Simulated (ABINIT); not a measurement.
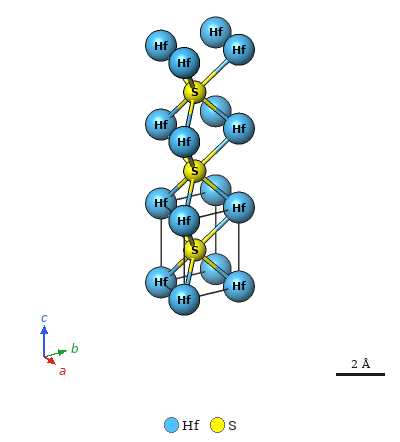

**Figure 1.** The structure as given in the input (ball-and-stick view of the cell of the calculation, repeated 1 × 1 × 3, seen slightly off an axis).

## HfS: single-point calculation

HfS (2 atoms in the cell), computed with Kohn-Sham DFT of a periodic cell, r2SCAN, JTH PAW PBE v2.0, no spin polarisation (ABINIT 10.8.3).

The structure derives from a Materials Project entry.

## What the program printed
```
.Version 10.8.3 of ABINIT
 Symmetries : space group P-6 m 2 (#187); Bravais hP (primitive hexag.)
================================================================================
 Values of the parameters that define the memory need of the present run
     intxc =       0    ionmov =       0      iscf =      17    lmnmax =      18
     lnmax =       6     mgfft =      30  mpssoang =       3    mqgrid =    3001
     natom =       2  nloc_mem =       2    nspden =       1   nspinor =       1
    nsppol =       1      nsym =      12    n1xccc =       1    ntypat =       2
    occopt =       6   xclevel =       2
       mpw =        1317          nfft =       27000          nkpt =          60
 PAW method is used; the additional fine FFT grid is defined by:
   mgfftf=        40    nfftf =     64000
================================================================================
================================================================================

--------------------------------------------------------------------------------
------------- Echo of variables that govern the present computation ------------
--------------------------------------------------------------------------------
 -outvars: echo values of preprocessed input variables --------
            acell      1.8897261259E+00  1.8897261259E+00  1.8897261259E+00 Bohr
              amu      1.78490000E+02  3.20660000E+01
             ecut      2.40000000E+01 Hartree
           enunit           1
                       outvar_i_n : Printing only first  50 k-points.
              ixc     -497498
                       outvar_i_n : Printing only first  50 k-points.
         kptrlatt        9    0    0      0    9    0      0    0    8
          kptrlen      5.18425343E+01
            natom           2
            nband          13
            ngfft          30      30      30
          ngfftdg          40      40      40
             nkpt          60
            nstep         100
             nsym          12
           ntypat           2
                       prtocc : prtvol=0, do not print more k-points.
           occopt           6
        pawecutdg      4.60000000E+01 Hartree
         pawxcdev           0
           prtden           0
        prtebands           0
           prteig           0
          prtkden           1
            prtwf           0
            rprim      3.3851959966E+00  0.0000000000E+00  0.0000000000E+00
                      -1.6925979983E+00  2.9316657298E+00  0.0000000000E+00
                       0.0000000000E+00  0.0000000000E+00  3.4292359600E+00
          spgroup         187
           tolvrs      1.00000000E-07
           tsmear      3.67493000E-03 Hartree
            typat      1  2
          usekden           1
           useylm           1
                       outvars : Printing only first  50 k-points.
           xangst      0.0000000000E+00  0.0000000000E+00  0.0000000000E+00
                       1.6925979983E+00  9.7722190993E-01  1.7146179800E+00
            xcart      0.0000000000E+00  0.0000000000E+00  0.0000000000E+00
                       3.1985466580E+00  1.8466817740E+00  3.2401583928E+00
             xred      0.0000000000E+00  0.0000000000E+00  0.0000000000E+00
                       6.6666666667E-01  3.3333333333E-01  5.0000000000E-01
            znucl       72.00000   16.00000

================================================================================

 chkinp: Checking input parameters for consistency.

================================================================================
== DATASET  1 ==================================================================

--- !DatasetInfo
iteration_state: {dtset: 1, }
dimensions: {natom: 2, nkpt: 60, mband: 13, nsppol: 1, nspinor: 1, nspden: 1, mpw: 1317, }
cutoff_energies: {ecut:  24.0, pawecutdg:  46.0, }
electrons: {nelect:   1.80000000E+01, charge:   0.00000000E+00, occopt:   6.00000000E+00, tsmear:   3.67493000E-03, }
meta: {optdriver: 0, ionmov: 0, optcell: 0, iscf: 17, paral_kgb: 0, }
...

 Real(R)+Recip(G) space primitive vectors, cartesian coordinates (Bohr,Bohr^-1):
 R(1)=  6.3970933  0.0000000  0.0000000  G(1)=  0.1563210  0.0902520  0.0000000
 R(2)= -3.1985467  5.5400453  0.0000000  G(2)=  0.0000000  0.1805039  0.0000000
 R(3)=  0.0000000  0.0000000  6.4803168  G(3)=  0.0000000  0.0000000  0.1543134
 Unit cell volume ucvol=  2.2966364E+02 bohr^3
 Angles (23,13,12)=  9.00000000E+01  9.00000000E+01  1.20000000E+02 degrees

 Coarse grid specifications (used for wave-functions):

 getcut: wavevector=  0.0000  0.0000  0.0000  ngfft=  30  30  30
         ecut(hartree)=     24.000   => boxcut(ratio)=   2.09920

 Fine grid specifications (used for densities):

 getcut: wavevector=  0.0000  0.0000  0.0000  ngfft=  40  40  40
         ecut(hartree)=     46.000   => boxcut(ratio)=   2.02171

--- Pseudopotential description ------------------------------------------------
- pspini: atom type   1  psp file is ./Hf.GGA_PBE-JTH.xml
 Pseudopotential format is: paw10
 basis_size (lnmax)=  6 (lmn_size= 18), orbitals=   0   0   1   1   2   2
 Spheres core radius: rc_sph= 2.41119446
 Shapefunction is SIN type: shapef(r)=[sin(pi*r/rshp)/(pi*r/rshp)]**2
 Radius for shape functions =  2.41119446
 Compensation charge density is not taken into account in XC energy/potential

- pspini: atom type   2  psp file is ./S.GGA_PBE-JTH.xml
 Pseudopotential format is: paw10
 basis_size (lnmax)=  4 (lmn_size=  8), orbitals=   0   0   1   1
 Spheres core radius: rc_sph= 1.90380259
 Shapefunction is SIN type: shapef(r)=[sin(pi*r/rshp)/(pi*r/rshp)]**2
 Radius for shape functions =  1.40128485
 Compensation charge density is not taken into account in XC energy/potential

   1.72914316E+03                                ecore*ucvol(ha*bohr**3)
--------------------------------------------------------------------------------

================================================================================

--- !BeginCycle
iteration_state: {dtset: 1, }
solver: {iscf: 17, nstep: 100, nline: 4, wfoptalg: 10, }
tolerances: {tolvrs: 1.00E-07, }
...

     iter   Etot(hartree)      deltaE(h)  residm     nres2
 ETOT  1  -16.650021048269    -1.665E+01 2.627E+00 1.185E+00
 ETOT  2  -17.500838685419    -8.508E-01 8.346E-02 1.643E+00
 ETOT  3  -17.496574169608     4.265E-03 7.341E-02 4.220E-01
 ETOT  4  -17.495741172669     8.330E-04 1.316E-02 2.503E-02
 ETOT  5  -17.495914391983    -1.732E-04 9.511E-03 6.269E-04
 ETOT  6  -17.495914854027    -4.620E-07 6.226E-03 1.113E-04
 ETOT  7  -17.495914960036    -1.060E-07 1.190E-02 3.838E-06
 ETOT  8  -17.495914998552    -3.852E-08 4.175E-03 7.040E-07
 ETOT  9  -17.495914998347     2.055E-10 3.440E-03 8.623E-08

 At SCF step    9       nres2   =  8.62E-08 < tolvrs=  1.00E-07 =>converged.

Result for kinetic energy density :

--------------------------------------------------------------------------------
 Total kinetic energy density [Ha/Bohr^3]
)     Maximum=    5.0102E-01  at reduced coord.    0.6750    0.3500    0.5000
)     Minimum=    3.1025E-03  at reduced coord.    0.3250    0.6500    0.0000
   Integrated=    9.9930E+00
--------------------------------------------------------------------------------

 Cartesian components of stress tensor (hartree/bohr^3)
  sigma(1 1)= -2.86180784E-05  sigma(3 2)=  0.00000000E+00
  sigma(2 2)= -2.86180774E-05  sigma(3 1)=  0.00000000E+00
  sigma(3 3)= -2.78849291E-05  sigma(2 1)=  0.00000000E+00

--- !ResultsGS
iteration_state: {dtset: 1, }
comment   : Summary of ground state results
lattice_vectors:
- [  6.3970933,   0.0000000,   0.0000000, ]
- [ -3.1985467,   5.5400453,   0.0000000, ]
- [  0.0000000,   0.0000000,   6.4803168, ]
lattice_lengths: [   6.39709,    6.39709,    6.48032, ]
lattice_angles: [ 90.000,  90.000, 120.000, ] # degrees, (23, 13, 12)
lattice_volume:   2.2966364E+02
convergence: {deltae:  2.055E-10, res2:  8.623E-08, residm:  3.440E-03, diffor: null, }
etotal    :  -1.74959150E+01
entropy   :   0.00000000E+00
fermie    :   1.57096894E-01
cartesian_stress_tensor: # hartree/bohr^3
- [ -2.86180784E-05,   0.00000000E+00,   0.00000000E+00, ]
- [  0.00000000E+00,  -2.86180774E-05,   0.00000000E+00, ]
- [  0.00000000E+00,   0.00000000E+00,  -2.78849291E-05, ]
pressure_GPa:   8.3478E-01
xred      :
- [  0.0000E+00,   0.0000E+00,   0.0000E+00, Hf]
- [  6.6667E-01,   3.3333E-01,   5.0000E-01,  S]
cartesian_forces: # hartree/bohr
- [  3.36733587E-28,   1.36089259E-27,  -0.00000000E+00, ]
- [ -3.36733587E-28,  -1.36089259E-27,  -0.00000000E+00, ]
force_length_stats: {min:   1.40193372E-27, max:   1.40193372E-27, mean:   1.40193372E-27, }
...

 Integrated electronic density in atomic spheres:
 ------------------------------------------------
 Atom  Sphere_radius  Integrated_density
    1        2.41119          9.53569604
    2        1.90380          3.69448594

================================================================================

 ----iterations are completed or convergence reached----

 Mean square residual over all n,k,spin=   14.231E-06; max=  34.398E-04
 reduced coordinates (array xred) for    2 atoms
       0.000000000000      0.000000000000      0.000000000000
       0.666666666667      0.333333333333      0.500000000000
 rms dE/dt=  7.4621E-27; max dE/dt=  4.3082E-27; dE/dt below (all hartree)
    1       0.000000000000     -0.000000000000      0.000000000000
    2       0.000000000000     -0.000000000000      0.000000000000

 cartesian coordinates (angstrom) at end:
    1      0.00000000000000     0.00000000000000     0.00000000000000
    2      1.69259799830000     0.97722190993333     1.71461798000000

 cartesian forces (hartree/bohr) at end:
    1      0.00000000000000     0.00000000000000    -0.00000000000000
    2     -0.00000000000000    -0.00000000000000    -0.00000000000000
 frms,max,avg= 8.0940681E-28 1.3608926E-27   0.000E+00  0.000E+00  0.000E+00 h/b

 cartesian forces (eV/Angstrom) at end:
    1      0.00000000000000     0.00000000000000    -0.00000000000000
    2     -0.00000000000000    -0.00000000000000    -0.00000000000000
 frms,max,avg= 4.1621372E-26 6.9979911E-26   0.000E+00  0.000E+00  0.000E+00 e/A
 length scales=  1.889726125908  1.889726125908  1.889726125908 bohr
              =  1.000000000000  1.000000000000  1.000000000000 angstroms
 Fermi (or HOMO) energy (eV) =   4.27482   Average Vxc (eV)= -12.46860
 Eigenvalues (   eV  ) for nkpt=  60  k points:
 kpt#   1, nband= 13, wtk=  0.00154, kpt=  0.0000  0.0000  0.0000 (reduced coord)
 -60.40056  -28.45112  -28.18428  -28.18428  -12.98498   -0.14809   -0.14809    0.00160
   0.96737    6.09227    6.97279    7.02871    7.27683
 prteigrs : prtvol=0 or 1, do not print more k-points.

--- !EnergyTerms
iteration_state     : {dtset: 1, }
comment             : Components of total free energy in Hartree
kinetic             :  9.99304851425021E+00
hartree             :  7.19523627751961E+00
xc                  : -1.20875248761521E+01
Ewald energy        : -5.04323222386024E+01
psp_core            :  7.52902449285151E+00
local_psp           : -3.84880341680219E+00
PAW spherical_terms :  2.41555447420190E+01
internal            : -1.74957965049164E+01
'-kT*entropy'       : -5.30394559041759E-06
total_energy        : -1.74958018088620E+01
total_energy_eV     : -4.76085020704077E+02
...

--- !EnergyTermsDC
iteration_state     : {dtset: 1, }
comment             : '"Double-counting" decomposition of free energy'
band_energy         : -1.17632967336678E+01
Ewald energy        : -5.04323222386024E+01
psp_core            :  7.52902449285151E+00
xc_dc               : -1.12503148781838E+01
PAW spherical_terms :  4.84209996632015E+01
internal            : -1.74959096944010E+01
'-kT*entropy'       : -5.30394559041759E-06
total_energy_dc     : -1.74959149983466E+01
total_energy_dc_eV  : -4.76088100746862E+02
...

--- !EnergyTermsWithPAWCore
iteration_state     : {dtset: 1, }
comment             : 'Components of total free energy, including PAW core contributions'
Total energy        : -1.54783939759306E+04
Total energy DC     : -1.54783940891201E+04
Total energy (eV)   : -4.21188556946512E+05
Total energy DC (eV): -4.21188560026555E+05
...

 Cartesian components of stress tensor (hartree/bohr^3)
  sigma(1 1)= -2.86180784E-05  sigma(3 2)=  0.00000000E+00
  sigma(2 2)= -2.86180774E-05  sigma(3 1)=  0.00000000E+00
  sigma(3 3)= -2.78849291E-05  sigma(2 1)=  0.00000000E+00

-Cartesian components of stress tensor (GPa)         [Pressure=  8.3478E-01 GPa]
- sigma(1 1)= -8.41972935E-01  sigma(3 2)=  0.00000000E+00
- sigma(2 2)= -8.41972906E-01  sigma(3 1)=  0.00000000E+00
- sigma(3 3)= -8.20402938E-01  sigma(2 1)=  0.00000000E+00

== END DATASET(S) ==============================================================
================================================================================

 -outvars: echo values of variables after computation  --------
            acell      1.8897261259E+00  1.8897261259E+00  1.8897261259E+00 Bohr
           etotal     -1.7495914998E+01
            fcart      3.3673358697E-28  1.3608925896E-27 -0.0000000000E+00
                      -3.3673358697E-28 -1.3608925896E-27 -0.0000000000E+00
            rprim      3.3851959966E+00  0.0000000000E+00  0.0000000000E+00
                      -1.6925979983E+00  2.9316657298E+00  0.0000000000E+00
                       0.0000000000E+00  0.0000000000E+00  3.4292359600E+00
           strten     -2.8618078386E-05 -2.8618077381E-05 -2.7884929096E-05
                       0.0000000000E+00  0.0000000000E+00  0.0000000000E+00
           xangst      0.0000000000E+00  0.0000000000E+00  0.0000000000E+00
                       1.6925979983E+00  9.7722190993E-01  1.7146179800E+00
             xred      0.0000000000E+00  0.0000000000E+00  0.0000000000E+00
                       6.6666666667E-01  3.3333333333E-01  5.0000000000E-01
 Calculation completed.
```

This output came from the following input.

## Input file
```
pp_dirpath "./"
pseudos "Hf.GGA_PBE-JTH.xml, S.GGA_PBE-JTH.xml"

acell 3*1.0 Angstrom
rprim
     3.3851959966     0.0000000000     0.0000000000
    -1.6925979983     2.9316657298     0.0000000000
     0.0000000000     0.0000000000     3.4292359600
ntypat 2
znucl 72 16
natom 2
typat 1 2
xcart
     0.0000000000     0.0000000000     0.0000000000
     3.1985466562     1.8466817726     3.2401583906

ecut 653.073270 eV
pawecutdg 46.0

kptopt 1
ngkpt 9 9 8
nshiftk 1
shiftk 0.0 0.0 0.0

ixc -497498
usekden 1
pawxcdev 0

nband 13
occopt 6
tsmear 0.00367493

nstep 100
tolvrs 1.0e-7

iomode 3
prtwf 0
prtden 0
prteig 0
prtebands 0
enunit 1
```

Launch command:
```bash
abinit run.abi > log 2>&1
```

## Results in brief

| quantity | value |
| --- | --- |
| outcome | converged |
| space group (tolerance 0.01 Å) | P-6m2 (187) |
| electrons treated | 18 |
| free energy | −476.0881 eV |
| Fermi energy | 4.275 eV |
| gap on the k-point mesh | none (metallic) |
| pressure | 0.83 GPa |
| largest force (length of the vector) | under 0.001 eV/Å |
| hardware | 1 thread of Arm Neoverse V1, 24 GiB of memory available, shared host |
| wall time | 97 s |
| peak memory | 0.15 GiB |

## Notes

Spin–orbit coupling is left out, which matters for Hf.
